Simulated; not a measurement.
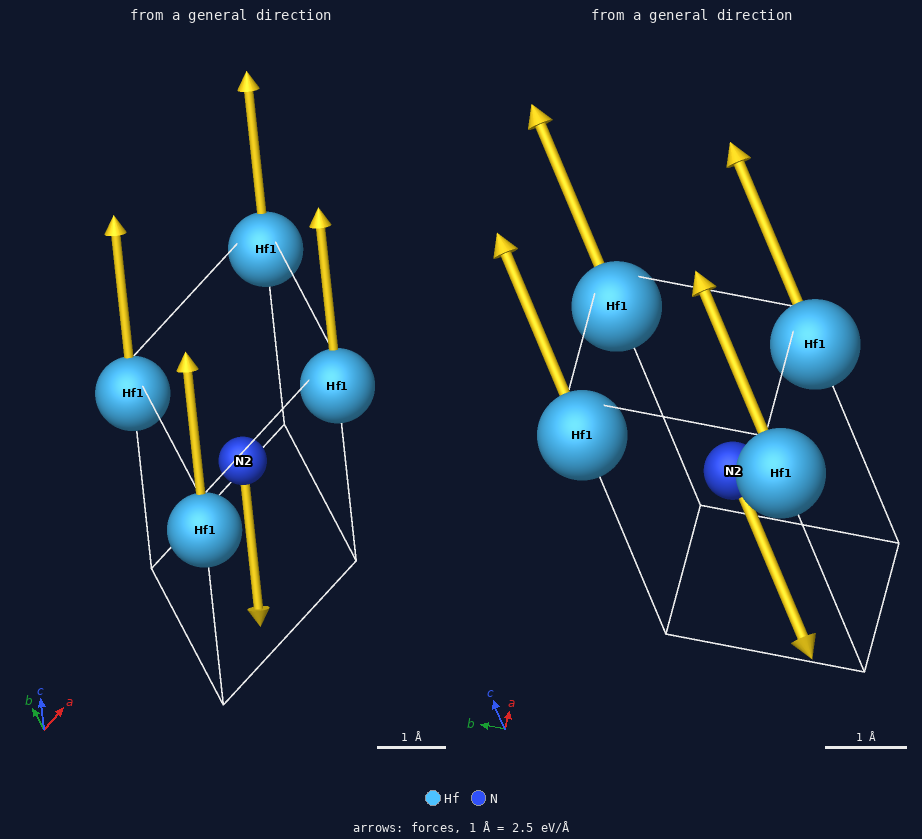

Structure drawing (spheres-only), viewed from two general directions. The frame is the simulation cell; atoms at its boundary are shown with their periodic copies. The arrows are the computed forces on the atoms.

System: HfN. Calculation details: DFT PBEsol, scalar-relativistic, plane waves, PAW; a 420 eV plane-wave basis, a 22×22×22 k-point mesh, Gaussian smearing of 0.15 eV, no spin polarisation.

Are the atoms in equilibrium?

Answer. No. The atoms still feel forces of up to about 5.5 eV/Å, far above a usual threshold of 0.01 to 0.03 eV/Å.

Where does the largest force act?

Answer. Hf1 and N2, about 5.5 eV/Å.

The cell started as a structure as deposited in the Crystallography Open Database. The cell was then strained or its atoms displaced on purpose. The program was used for an electronic-structure calculation on it.

Run time: the PBEsol single point behind this (2 atoms in its input) took 2.3 min (wall time) on one thread of Intel Xeon at 2.5 GHz (Skylake/Cascade Lake), with a peak memory of 0.99 GiB. The host was shared, so the time is rough. The program was a development build.
